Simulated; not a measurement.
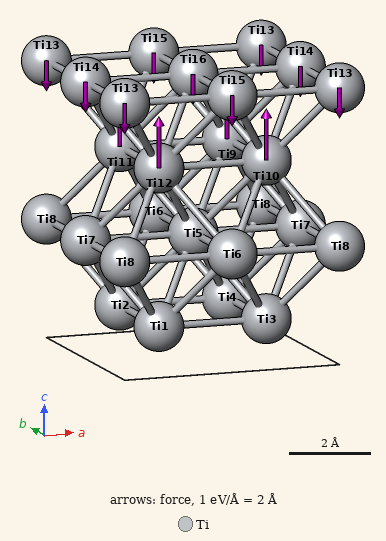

Starting geometry of a slab of composition Ti (cut from the Fm-3m phase) with the computed forces as purple arrows. Style: ball-and-stick. Shown: the cell of the calculation, outlined in the plane, without the vacuum, slightly off an axis.

Case: clean slab, lower half held. The slab is the (1 0 0) face of Ti. 8 atoms are held fixed.

Method: DFT PBE+D3(BJ), scalar-relativistic, plane waves, PAW.

Input file:
```yaml
crystal:
  lattice:
    - [5.7102790035, 0.0, 0.0]
    - [0.0, 5.7102790035, 0.0]
    - [0.0, 0.0, 23.0566655087]
  atoms:
    - { symbol: Ti, position: [0.25, 0.25, 0.3686569507] }
    - { symbol: Ti, position: [0.25, 0.75, 0.3686569507] }
    - { symbol: Ti, position: [0.75, 0.25, 0.3686569507] }
    - { symbol: Ti, position: [0.75, 0.75, 0.3686569507] }
    - { symbol: Ti, position: [0.5, 0.5, 0.4562189836] }
    - { symbol: Ti, position: [0.5, 0.0, 0.4562189836] }
    - { symbol: Ti, position: [0.0, 0.5, 0.4562189836] }
    - { symbol: Ti, position: [0.0, 0.0, 0.4562189836] }
    - { symbol: Ti, position: [0.75, 0.75, 0.5437810164] }
    - { symbol: Ti, position: [0.75, 0.25, 0.5437810164] }
    - { symbol: Ti, position: [0.25, 0.75, 0.5437810164] }
    - { symbol: Ti, position: [0.25, 0.25, 0.5437810164] }
    - { symbol: Ti, position: [0.0, 0.0, 0.6313430493] }
    - { symbol: Ti, position: [0.0, 0.5, 0.6313430493] }
    - { symbol: Ti, position: [0.5, 0.0, 0.6313430493] }
    - { symbol: Ti, position: [0.5, 0.5, 0.6313430493] }
basis:
  ecutwfc: 420
kpoints:
  mp_grid: { grid: [5, 5, 1] }
hamiltonian:
  xc: pbe
  dispersion: d3bj
scf:
  occupations: { method: gaussian, width: 0.1 }
output:
  forces: true
  eigenvalues: true
  write_density: true
  write_potential: true
  elf: true
  volumetric_format: npy
relax:
  adjacent_minimum: "off"
  f_tol: 0.03
  max_steps: 70
  constraints: [{ sites: [0, 1, 2, 3, 4, 5, 6, 7] }]
efield:
  axis: 3
  dipole_correction: true
  ramp_width: 0.04
```

Command:
```bash
dft run input.yaml --threads 4 --pin off --max-ram 10240MiB --backend cpu --events-out ev --progress --plain --runs-dir out
```

Q: Is this structure relaxed? If not, where do the atoms go?

A: It isn't relaxed: the largest force vector, on Ti atoms, is 0.66 eV/Å. The final displacements follow the starting forces only in part (cosine between the two patterns 0.78). The largest moves, 0.13 Å, are those of Ti9, Ti10, Ti11 and Ti12. Ti9 goes along the normal (+c). The cell doesn't change. Some distances before and after: Ti5–Ti10 2.855 → 2.947 Å, Ti10–Ti13 2.855 → 2.779 Å. Over 3 geometry steps the energy falls by 0.147 eV per cell of the calculation. Largest force component left free by the constraints: 0.66 eV/Å at the start, 0.007 eV/Å at the end.

A run of the PBE+D3(BJ) relaxation behind this (16 atoms in its input) needed 27 s on 4 threads of AMD EPYC 9R45 (Zen 5), with a peak memory of 2 GiB. The host was shared, so the time is rough. The program was a development build.
